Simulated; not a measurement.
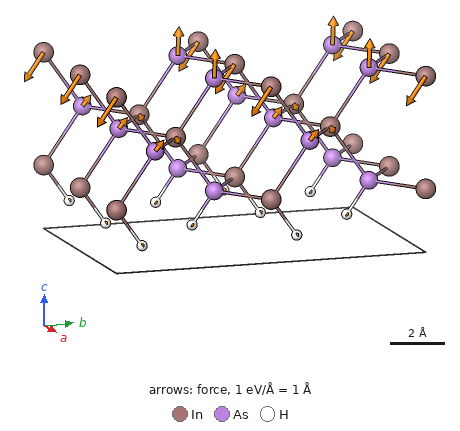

Starting geometry of a slab of composition In3As3H2 (cut from the F-43m phase) with the computed forces as orange arrows. A ball-and-stick model of the cell of the calculation, outlined in the plane, without the vacuum (origin shifted), seen slightly off an axis.

Case: clean slab, lower planes held. The slab is the (1 1 0) face of InAs. 8 atoms are held fixed.

Method: DFT PBE+D3(BJ), scalar-relativistic, plane waves, PAW. Set-up: plane-wave cutoff 420 eV; k-point mesh 2 × 2 × 1; occupations gaussian; smearing width 0.1 eV; no spin polarisation; dipole correction; atoms relaxed in a fixed cell; force threshold 0.03 eV/Å; at most 70 steps.

**Is this structure relaxed? If not, where do the atoms go?**

It isn't relaxed: the largest force vector, on In atoms, is 1.36 eV/Å. The final displacements follow the starting forces only in part (cosine between the two patterns 0.73). The largest moves, 0.72 Å, are those of In atoms. Largest moves by element: In 0.72 Å, As 0.42 Å, H 0.04 Å. The cell doesn't change. Some distances before and after: As–In 2.647 → 2.690 Å, As–In 2.647 → 2.610 Å, As–In 2.647 → 2.659 Å. Among the angles between lasting bonds that change: In–As–In 109.5° → 89.9°, As–In–As 109.5° → 123.8°, In–As–In 109.5° → 96.2°. After 5 geometry steps the energy has fallen by 2.547 eV per cell of the calculation. Largest force component left free by the constraints: 1.1 eV/Å at the start, 0.026 eV/Å at the end. The run took 80 s on 8 threads of Intel(R) Xeon(R) Platinum 8488C (Sapphire Rapids), with other jobs on the host, peak memory 8.2 GiB.
